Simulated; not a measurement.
**Geometry relaxation, with input and output: Mo13S24 (charge +2) (part 3 of 3)**

The same run, continued: Mo13S24 (defect cell, 37 atoms in the cell, total charge +2); DFT PBE+D3(BJ), scalar-relativistic, plane waves, PAW, spin-polarised; cutoff 420 eV, 2×2×2 k-mesh, Gaussian smearing of 0.01 eV, collinear spins. The structure derives from a Materials Project entry. It belongs to a series of runs on one base structure; here: Mo interstitial, charge +2, atoms relaxed at the host's cell, started again with a moment of 4 μB.

Output, continued
```
--- Relaxed structure (2 steps of the walk, 2 accepted, 0 SCFs on fresh bases) ---
  F+E_penalty+E_count = -86143.17963723 eV   max|allowed force component| = 2.408e-2 eV/Å
  atoms:
    - { symbol: Mo, position: [0.5024014576833333, 0.5002020296833334, 0.0006870361833333782] }
    - { symbol: Mo, position: [0.16646463698333333, 0.1642652089833334, 0.6659796304833334] }
    - { symbol: Mo, position: [0.33333333333333337, 0.8380067302833335, 0.8286599363833334] }
    - { symbol: Mo, position: [0.3333333333333334, 0.33333333333333337, 0.33333333333333337] }
    - { symbol: Mo, position: [0.8286599363833335, 0.3333333333333335, 0.8380067302833334] }
    - { symbol: Mo, position: [0.5002020296833334, 1.0006870361833335, 0.5024014576833332] }
    - { symbol: Mo, position: [0.1642652089833333, 0.6659796304833335, 0.16646463698333333] }
    - { symbol: Mo, position: [-0.0041745272166667236, 0.9958254727833336, -0.004174527216666557] }
    - { symbol: Mo, position: [0.6708411938833334, 0.6708411938833335, 0.6708411938833334] }
    - { symbol: Mo, position: [0.0006870361833333227, 0.5024014576833334, 0.5002020296833334] }
    - { symbol: Mo, position: [0.6659796304833335, 0.16646463698333333, 0.16426520898333336] }
    - { symbol: Mo, position: [0.8380067302833335, 0.8286599363833334, 0.3333333333333334] }
    - { symbol: S, position: [0.4276797555833333, 0.5912633062833336, 0.7537862588333333] }
    - { symbol: S, position: [0.08714153718333334, 0.2566272742833334, 0.42091557618333336] }
    - { symbol: S, position: [0.2566632907833334, 0.9204407876333336, 0.5846089715833334] }
    - { symbol: S, position: [0.25662727428333343, 0.4209155761833334, 0.08714153718333334] }
    - { symbol: S, position: [0.7537862588333333, 0.4276797555833334, 0.5912633062833335] }
    - { symbol: S, position: [0.42091557618333336, 0.08714153718333337, 0.2566272742833334] }
    - { symbol: S, position: [0.08755321648333336, 0.7478889690833334, 0.9143838644833333] }
    - { symbol: S, position: [0.9143838644833333, 0.08755321648333342, 0.7478889690833334] }
    - { symbol: S, position: [0.5912633062833337, 0.7537862588333334, 0.4276797555833334] }
    - { symbol: S, position: [0.9204407876333336, 0.5846089715833334, 0.2566632907833334] }
    - { symbol: S, position: [0.5846089715833334, 0.2566632907833333, 0.9204407876333334] }
    - { symbol: S, position: [0.7478889690833332, 0.9143838644833334, 0.08755321648333347] }
    - { symbol: S, position: [0.24575109048333338, 0.4100393923833334, 0.5795251294833335] }
    - { symbol: S, position: [0.9128804078333334, 0.07540336038333334, 0.2389869110833334] }
    - { symbol: S, position: [0.08205769508333338, 0.7462258790333336, 0.41000337588333335] }
    - { symbol: S, position: [0.07540336038333328, 0.23898691108333342, 0.9128804078333332] }
    - { symbol: S, position: [0.5795251294833335, 0.24575109048333338, 0.4100393923833334] }
    - { symbol: S, position: [0.2389869110833334, 0.9128804078333332, 0.0754033603833334] }
    - { symbol: S, position: [0.9187776975833333, 0.5791134501833332, 0.7522828021833334] }
    - { symbol: S, position: [0.7522828021833334, 0.9187776975833333, 0.5791134501833333] }
    - { symbol: S, position: [0.41003939238333337, 0.5795251294833335, 0.24575109048333335] }
    - { symbol: S, position: [0.7462258790333335, 0.4100033758833334, 0.08205769508333333] }
    - { symbol: S, position: [0.41000337588333335, 0.08205769508333338, 0.7462258790333334] }
    - { symbol: S, position: [0.5791134501833333, 0.7522828021833337, 0.9187776975833334] }
    - { symbol: Mo, position: [0.8333333333333333, 0.8333333333333333, 0.8333333333333331] }
--- Löwdin populations: 37 sites ---
  site symbol       q [e]    m [muB]
     0     Mo     13.6505     0.0216
     1     Mo     13.6505     0.0216
     2     Mo     13.6661     0.0161
     3     Mo     13.6348     0.0107
     4     Mo     13.6661     0.0161
     5     Mo     13.6505     0.0216
     6     Mo     13.6505     0.0216
     7     Mo     13.6504    -0.0091
     8     Mo     13.6504    -0.0091
     9     Mo     13.6505     0.0216
    10     Mo     13.6505     0.0216
    11     Mo     13.6661     0.0161
    12      S      5.9923     0.0012
    13      S      6.0111     0.0062
    14      S      5.9900    -0.0016
    15      S      6.0111     0.0062
    16      S      5.9923     0.0012
    17      S      6.0111     0.0062
    18      S      6.0137     0.0263
    19      S      6.0137     0.0263
    20      S      5.9923     0.0012
    21      S      5.9900    -0.0016
    22      S      5.9900    -0.0016
    23      S      6.0137     0.0263
    24      S      6.0111     0.0062
    25      S      5.9923     0.0012
    26      S      5.9900    -0.0016
    27      S      5.9923     0.0012
    28      S      6.0111     0.0062
    29      S      5.9923     0.0012
    30      S      6.0137     0.0263
    31      S      6.0137     0.0263
    32      S      6.0111     0.0062
    33      S      5.9900    -0.0016
    34      S      5.9900    -0.0016
    35      S      6.0137     0.0263
    36     Mo     13.6070     1.5827
  spilling = 0.007761 (of n_electrons = 324.000000)
```

File populations.tsv
```
# site	symbol	l	j	q_up	q_dn
# orbitals = lowdin
# n_electrons = 324.000000
# spilling = 0.007761
0	Mo	0_4S	-	0.982918	0.982904
0	Mo	0_5S	-	0.259375	0.258293
0	Mo	1_4P	-	2.996638	2.996609
0	Mo	2_4D	-	2.597081	2.576648
1	Mo	0_4S	-	0.982918	0.982904
1	Mo	0_5S	-	0.259375	0.258293
1	Mo	1_4P	-	2.996638	2.996609
1	Mo	2_4D	-	2.597081	2.576648
2	Mo	0_4S	-	0.982861	0.982850
2	Mo	0_5S	-	0.259437	0.259012
2	Mo	1_4P	-	2.996373	2.996350
2	Mo	2_4D	-	2.602407	2.586771
3	Mo	0_4S	-	0.982829	0.982829
3	Mo	0_5S	-	0.258886	0.258913
3	Mo	1_4P	-	2.996867	2.996854
3	Mo	2_4D	-	2.584172	2.573454
4	Mo	0_4S	-	0.982861	0.982850
4	Mo	0_5S	-	0.259437	0.259012
4	Mo	1_4P	-	2.996373	2.996350
4	Mo	2_4D	-	2.602407	2.586771
5	Mo	0_4S	-	0.982918	0.982904
5	Mo	0_5S	-	0.259375	0.258293
5	Mo	1_4P	-	2.996638	2.996609
5	Mo	2_4D	-	2.597081	2.576648
6	Mo	0_4S	-	0.982918	0.982904
6	Mo	0_5S	-	0.259375	0.258293
6	Mo	1_4P	-	2.996638	2.996609
6	Mo	2_4D	-	2.597081	2.576648
7	Mo	0_4S	-	0.982250	0.982180
7	Mo	0_5S	-	0.259588	0.258638
7	Mo	1_4P	-	2.997190	2.997026
7	Mo	2_4D	-	2.581631	2.591924
8	Mo	0_4S	-	0.982250	0.982180
8	Mo	0_5S	-	0.259588	0.258638
8	Mo	1_4P	-	2.997190	2.997026
8	Mo	2_4D	-	2.581631	2.591924
9	Mo	0_4S	-	0.982918	0.982904
9	Mo	0_5S	-	0.259375	0.258293
9	Mo	1_4P	-	2.996638	2.996609
9	Mo	2_4D	-	2.597081	2.576648
10	Mo	0_4S	-	0.982918	0.982904
10	Mo	0_5S	-	0.259375	0.258293
10	Mo	1_4P	-	2.996638	2.996609
10	Mo	2_4D	-	2.597081	2.576648
11	Mo	0_4S	-	0.982861	0.982850
11	Mo	0_5S	-	0.259437	0.259012
11	Mo	1_4P	-	2.996373	2.996350
11	Mo	2_4D	-	2.602407	2.586771
12	S	0_3S	-	0.883389	0.882805
12	S	1_3P	-	2.113368	2.112704
13	S	0_3S	-	0.885219	0.884683
13	S	1_3P	-	2.123431	2.117723
14	S	0_3S	-	0.885385	0.884530
14	S	1_3P	-	2.108813	2.111273
15	S	0_3S	-	0.885219	0.884683
15	S	1_3P	-	2.123431	2.117723
16	S	0_3S	-	0.883389	0.882805
16	S	1_3P	-	2.113368	2.112704
17	S	0_3S	-	0.885219	0.884683
17	S	1_3P	-	2.123431	2.117723
18	S	0_3S	-	0.852696	0.848299
18	S	1_3P	-	2.167267	2.145393
19	S	0_3S	-	0.852696	0.848299
19	S	1_3P	-	2.167267	2.145393
20	S	0_3S	-	0.883389	0.882805
20	S	1_3P	-	2.113368	2.112704
21	S	0_3S	-	0.885385	0.884530
21	S	1_3P	-	2.108813	2.111273
22	S	0_3S	-	0.885385	0.884530
22	S	1_3P	-	2.108813	2.111273
23	S	0_3S	-	0.852696	0.848299
23	S	1_3P	-	2.167267	2.145393
24	S	0_3S	-	0.885219	0.884683
24	S	1_3P	-	2.123431	2.117723
25	S	0_3S	-	0.883389	0.882805
25	S	1_3P	-	2.113368	2.112704
26	S	0_3S	-	0.885385	0.884530
26	S	1_3P	-	2.108813	2.111273
27	S	0_3S	-	0.883389	0.882805
27	S	1_3P	-	2.113368	2.112704
28	S	0_3S	-	0.885219	0.884683
28	S	1_3P	-	2.123431	2.117723
29	S	0_3S	-	0.883389	0.882805
29	S	1_3P	-	2.113368	2.112704
30	S	0_3S	-	0.852696	0.848299
30	S	1_3P	-	2.167267	2.145393
31	S	0_3S	-	0.852696	0.848299
31	S	1_3P	-	2.167267	2.145393
32	S	0_3S	-	0.885219	0.884683
32	S	1_3P	-	2.123431	2.117723
33	S	0_3S	-	0.885385	0.884530
33	S	1_3P	-	2.108813	2.111273
34	S	0_3S	-	0.885385	0.884530
34	S	1_3P	-	2.108813	2.111273
35	S	0_3S	-	0.852696	0.848299
35	S	1_3P	-	2.167267	2.145393
36	Mo	0_4S	-	0.989005	0.988776
36	Mo	0_5S	-	0.258523	0.232974
36	Mo	1_4P	-	2.995115	2.994474
36	Mo	2_4D	-	3.352227	1.795918
```

Trajectory as extended XYZ (Å, eV, eV/Å), 2 frames, from step=1 to step=2
```
37
Lattice="3.1495 5.4550 -6.6452 3.1495 -5.4550 -6.6452 -6.2989 0.0000 -6.6452" Properties=species:S:1:pos:R:3:forces:R:3 step=1 energy=-86143.17964
Mo    3.1533    0.0120   -6.6670   -0.0156  -0.0188   0.0084
Mo   -3.1533    0.0120   -6.6233    0.0156  -0.0188  -0.0084
Mo   -1.5306   -2.7530  -13.2903    0.0187  -0.0108   0.0000
Mo    0.0000    0.0000   -6.6452    0.0000   0.0000   0.0000
Mo   -1.6189    2.7020  -13.2903   -0.0187  -0.0108   0.0000
Mo    1.5624   -2.7302  -13.3122    0.0241  -0.0041   0.0084
Mo    1.5663   -2.7369   -6.6233    0.0084   0.0229  -0.0084
Mo    3.1495   -5.4550   -6.5619    0.0000   0.0000   0.0236
Mo    0.0000    0.0000  -13.3736    0.0000   0.0000  -0.0236
Mo   -1.5663   -2.7369   -6.6670   -0.0084   0.0229   0.0084
Mo    1.5871    2.7249   -6.6233   -0.0241  -0.0041  -0.0084
Mo    3.1495    0.0510  -13.2903    0.0000   0.0216   0.0000
S    -1.5389   -0.8924  -11.7801   -0.0200  -0.0044   0.0118
S    -1.5686   -0.9246   -5.0815    0.0131   0.0198   0.0120
S     0.0248   -3.6209  -11.7069    0.0014  -0.0210  -0.0013
S     1.5850   -0.8962   -5.0815   -0.0237   0.0015   0.0120
S    -0.0033    1.7789  -11.7801    0.0062   0.0195   0.0118
S    -0.0164    1.8208   -5.0815    0.0106  -0.0213   0.0120
S    -3.1284   -3.6022  -11.6279   -0.0206  -0.0065   0.0126
S    -1.5553    4.5104  -11.6279    0.0047   0.0211   0.0126
S     1.5423   -0.8866  -11.7801    0.0138  -0.0151   0.0118
S     3.1234    1.8320  -11.7069    0.0175   0.0117  -0.0013
S    -3.1482    1.7890  -11.7069   -0.0189   0.0093  -0.0013
S     4.6838   -0.9082  -11.6279    0.0159  -0.0146   0.0126
S    -1.5850   -0.8962   -8.2089    0.0237   0.0015  -0.0120
S     1.6072    4.5685   -8.1554   -0.0138  -0.0151  -0.0118
S     0.0261   -3.6231   -8.2286   -0.0175   0.0117   0.0013
S    -4.7600   -0.8924   -8.1554    0.0200  -0.0044  -0.0118
S     0.0164    1.8208   -8.2089   -0.0106  -0.0213  -0.0120
S     3.1528   -3.6761   -8.1554   -0.0062   0.0195  -0.0118
S    -0.0210    1.8529  -14.9528    0.0206  -0.0065  -0.0126
S     1.6152   -0.9082  -14.9528   -0.0159  -0.0146  -0.0126
S     1.5686   -0.9246   -8.2089   -0.0131   0.0198  -0.0120
S     3.1246    1.8341   -8.2286   -0.0014  -0.0210   0.0013
S    -3.1507    1.7890   -8.2286    0.0189   0.0093   0.0013
S    -1.5941   -0.9446  -14.9528   -0.0047   0.0211  -0.0126
Mo    0.0000    0.0000  -16.6129    0.0000   0.0000   0.0000
37
Lattice="3.1495 5.4550 -6.6452 3.1495 -5.4550 -6.6452 -6.2989 0.0000 -6.6452" Properties=species:S:1:pos:R:3:forces:R:3 step=2 energy=-86143.17964
Mo    3.1533    0.0120   -6.6670   -0.0157  -0.0188   0.0084
Mo   -3.1533    0.0120   -6.6233    0.0157  -0.0188  -0.0084
Mo   -1.5306   -2.7530  -13.2903    0.0187  -0.0108   0.0000
Mo    0.0000    0.0000   -6.6452    0.0000   0.0000   0.0000
Mo   -1.6189    2.7020  -13.2903   -0.0187  -0.0108   0.0000
Mo    1.5624   -2.7302  -13.3122    0.0241  -0.0042   0.0084
Mo    1.5663   -2.7369   -6.6233    0.0084   0.0229  -0.0084
Mo    3.1495   -5.4550   -6.5619    0.0000   0.0000   0.0235
Mo    0.0000    0.0000  -13.3736    0.0000   0.0000  -0.0235
Mo   -1.5663   -2.7369   -6.6670   -0.0084   0.0229   0.0084
Mo    1.5871    2.7249   -6.6233   -0.0241  -0.0042  -0.0084
Mo    3.1495    0.0510  -13.2903    0.0000   0.0216   0.0000
S    -1.5389   -0.8924  -11.7801   -0.0200  -0.0044   0.0118
S    -1.5686   -0.9246   -5.0815    0.0132   0.0198   0.0120
S     0.0248   -3.6209  -11.7069    0.0014  -0.0210  -0.0013
S     1.5850   -0.8962   -5.0815   -0.0237   0.0015   0.0120
S    -0.0033    1.7789  -11.7801    0.0062   0.0195   0.0118
S    -0.0164    1.8208   -5.0815    0.0106  -0.0213   0.0120
S    -3.1284   -3.6022  -11.6279   -0.0206  -0.0066   0.0126
S    -1.5553    4.5104  -11.6279    0.0046   0.0211   0.0126
S     1.5423   -0.8866  -11.7801    0.0138  -0.0151   0.0118
S     3.1234    1.8320  -11.7069    0.0175   0.0117  -0.0013
S    -3.1482    1.7890  -11.7069   -0.0189   0.0093  -0.0013
S     4.6838   -0.9082  -11.6279    0.0160  -0.0145   0.0126
S    -1.5850   -0.8962   -8.2089    0.0237   0.0015  -0.0120
S     1.6072    4.5685   -8.1554   -0.0138  -0.0151  -0.0118
S     0.0261   -3.6231   -8.2286   -0.0175   0.0117   0.0013
S    -4.7600   -0.8924   -8.1554    0.0200  -0.0044  -0.0118
S     0.0164    1.8208   -8.2089   -0.0106  -0.0213  -0.0120
S     3.1528   -3.6761   -8.1554   -0.0062   0.0195  -0.0118
S    -0.0210    1.8529  -14.9528    0.0206  -0.0066  -0.0126
S     1.6152   -0.9082  -14.9528   -0.0160  -0.0145  -0.0126
S     1.5686   -0.9246   -8.2089   -0.0132   0.0198  -0.0120
S     3.1246    1.8341   -8.2286   -0.0014  -0.0210   0.0013
S    -3.1507    1.7890   -8.2286    0.0189   0.0093   0.0013
S    -1.5941   -0.9446  -14.9528   -0.0046   0.0211  -0.0126
Mo    0.0000    0.0000  -16.6129    0.0000   0.0000   0.0000
```

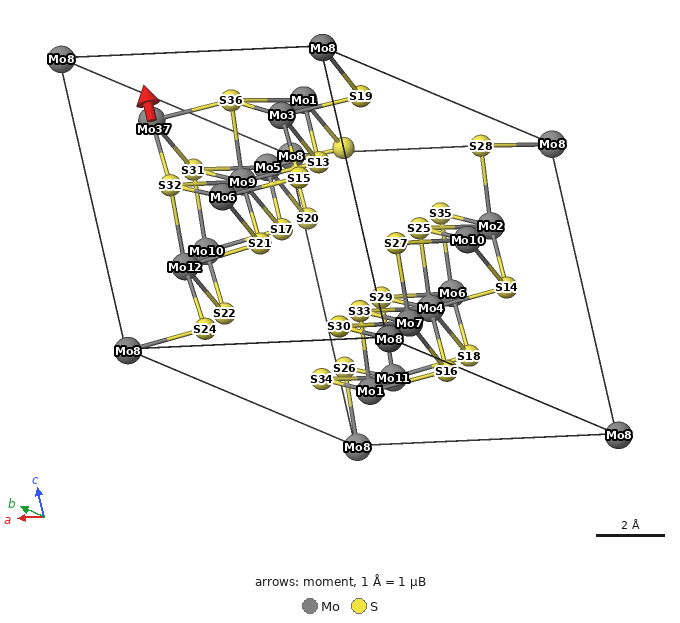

Magnetic moments of the sites as red arrows (ball-and-stick view of the cell of the calculation, seen at an oblique angle; atoms are numbered from 1 in the order of the input); small moments hardly show. The run is collinear, so the axis drawn is arbitrary. Site moments: Mo37 (1.14 μB). They are counted near the atoms and needn't add up to the moment of the cell.

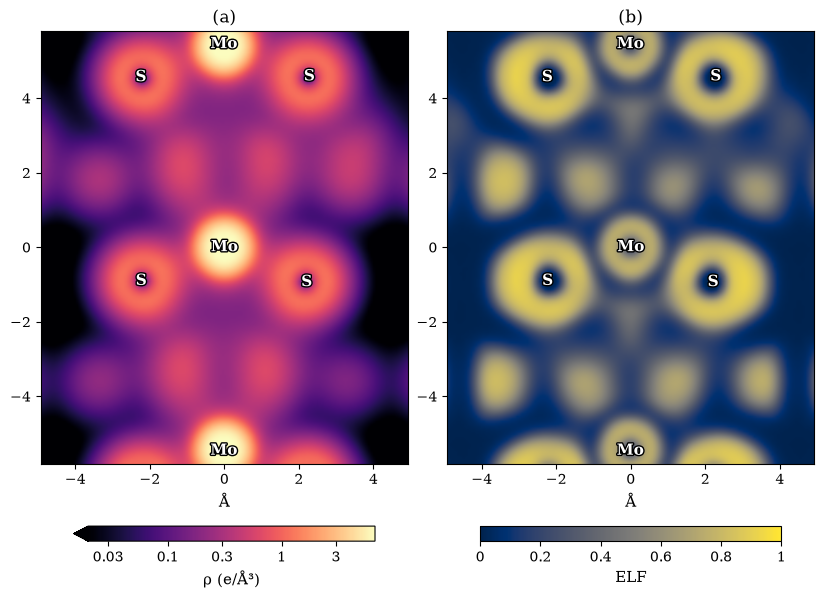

(a) valence charge density (pseudo); (b) electron localisation function on the (110) plane of the calculation cell. Mo–S (2.41 Å): ρ at the midpoint is about 0.6 e/Å³; the ELF is about 0.45 at the midpoint. Mo–S (2.41 Å): the density is about 0.6 e/Å³ at the midpoint; the ELF is about 0.45 at the midpoint. Away from the nuclei the density in this plane falls to 0.008 e/Å³ at its lowest. The strong features right at Mo lie inside the PAW spheres (semicore, d or f shells) and say nothing about bonding. In a PAW calculation such maps are meaningful between the atoms, not at the nuclei.

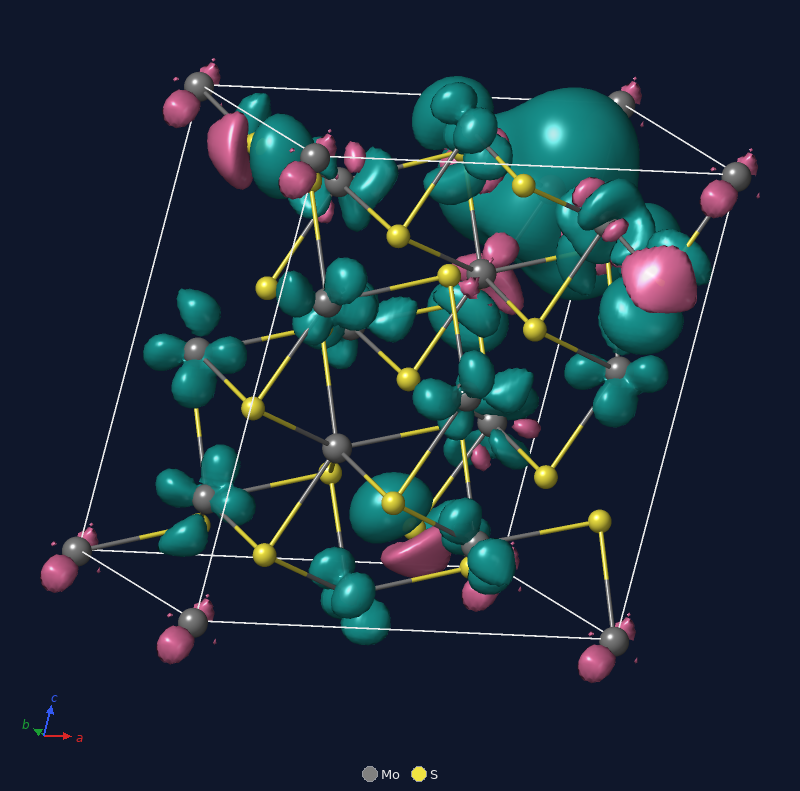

Isosurfaces of the spin density at +0.005 (teal) and −0.005 e/Å³ (pink), seen at an oblique angle. Sticks mark near contacts. The outline is the calculation cell. The largest spin moments sit on Mo: +1.1 μB in one cell of 37 atoms. The cell of the calculation (37 atoms) carries 2.0 μB net.

The PBE+D3(BJ) relaxation behind this (37 atoms in its input) took 44 s on 4 threads of Intel Xeon Platinum 8488C (Sapphire Rapids), with a peak memory of 2.8 GiB. Command: `dft run input.yaml --threads 4 --pin off --max-ram 10240MiB --backend cpu --events-out ev --progress --plain --runs-dir out`. The machine was shared with other jobs. The program was a development build.
